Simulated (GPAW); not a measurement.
This input was run:

run.py:
```python
from ase.dft.bandgap import bandgap
from ase.io import read, write
from ase.units import GPa
from gpaw import GPAW, PW

atoms = read('TiO2.cif')

calc = GPAW(mode=PW(800),
            xc='MGGA_X_R2SCAN+MGGA_C_R2SCAN',
            kpts={'size': (4, 4, 6), 'gamma': True},
            occupations={'name': 'fermi-dirac', 'width': 0.05},
            nbands=43,
            convergence={'density': 1e-05, 'energy': 1e-05},
            maxiter=150,
            txt='gpaw.txt')
atoms.calc = calc
energy = atoms.get_potential_energy()
forces = atoms.get_forces()
stress = atoms.get_stress()
calc.write('gs.gpw')
write('result.traj', atoms)
print(f'Energy: {energy:.6f} eV')
print('Forces (eV/A):')
print(forces.round(4))
print('Stress (GPa):', (stress / GPa).round(3))
print('Fermi level:', round(calc.get_fermi_level(), 4), 'eV')
print(f'Gap: {bandgap(calc)[0]:.4f} eV, direct: {bandgap(calc, direct=True)[0]:.4f} eV')

path = atoms.cell.bandpath('GXMGZRAZ,XR,MA', npoints=100, eps=1e-4)
bs_calc = calc.fixed_density(kpts=path, symmetry='off', nbands=61,
                             convergence={'bands': 'CBM+6.0', 'eigenstates': 1e-6}, txt='bands.txt')
bs = bs_calc.band_structure()
bs.write('bs.json')
print(f'Gap on the path: {bandgap(bs_calc)[0]:.4f} eV')
```

TiO2.cif:
```cif
data_TiO2
_cell_length_a 4.59983732
_cell_length_b 4.59983732
_cell_length_c 2.95921356
_cell_angle_alpha 90.00000000
_cell_angle_beta 90.00000000
_cell_angle_gamma 90.00000000
_space_group_name_H-M_alt 'P1'
_space_group_name_Hall 'P 1'
_space_group_IT_number 1
loop_
_space_group_symop_operation_xyz
'x,y,z'
loop_
_atom_site_label
_atom_site_type_symbol
_atom_site_symmetry_multiplicity
_atom_site_Wyckoff_symbol
_atom_site_fract_x
_atom_site_fract_y
_atom_site_fract_z
_atom_site_occupancy
Ti1 Ti 1 a 0.0000000000 0.0000000000 0.5000000000 1
Ti2 Ti 1 a 0.5000000000 0.5000000000 0.0000000000 1
O1 O 1 a 0.3043213200 0.3043213200 0.5000000000 1
O2 O 1 a 0.1956786800 0.8043213200 0.0000000000 1
O3 O 1 a 0.8043213200 0.1956786800 0.0000000000 1
O4 O 1 a 0.6956786800 0.6956786800 0.5000000000 1
```

System: rutile TiO₂, space group P4_2/mnm, 6 atoms in the cell.

Computed with GPAW 26.7.0: r2SCAN, GPAW PAW data sets (gpaw-data 1.2.1), no spin polarisation, no spin-orbit coupling, 4×4×6 k mesh, 800 eV cutoff.

What does the calculation give for the electronic structure? The path is Γ–X–M–Γ–Z–R–A–Z|X–R|M–A.

The material is gapped. The gap along this path is 2.22 eV and direct: both edges lie at Γ. At M the lowest conduction band lies only 0.04 eV higher. The top valence level at Γ is a single band, not degenerate (spin aside). The top valence band spans 1.7 eV and the lowest conduction band 1.1 eV. The direct gaps are 3.37 eV at R, 3.67 eV at X and 2.22 eV at Γ.

The k mesh is coarse. The PAW data sets were made with another functional. LDA, GGA and most meta-GGA functionals understate gaps. The cell is a database's computed one.

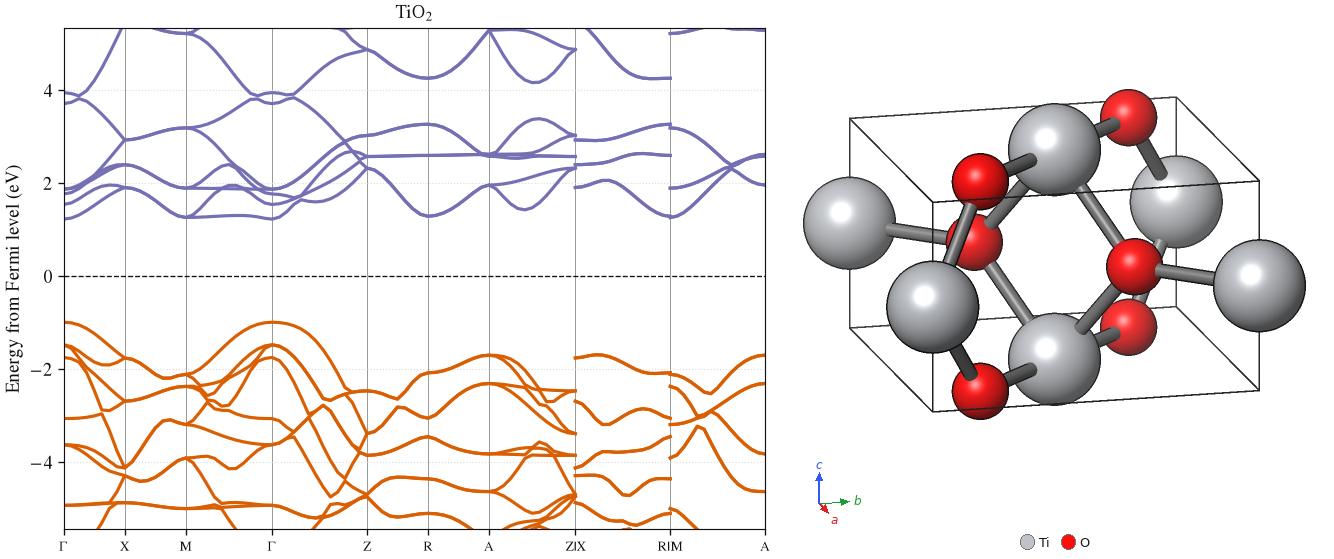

Band structure, beside the structure. Energies are counted from the Fermi level.

Time and hardware: the r2SCAN band structure behind this (6 atoms in its input) took 6.5 min on one thread of Arm Neoverse V2. The host was shared, so the time is rough.
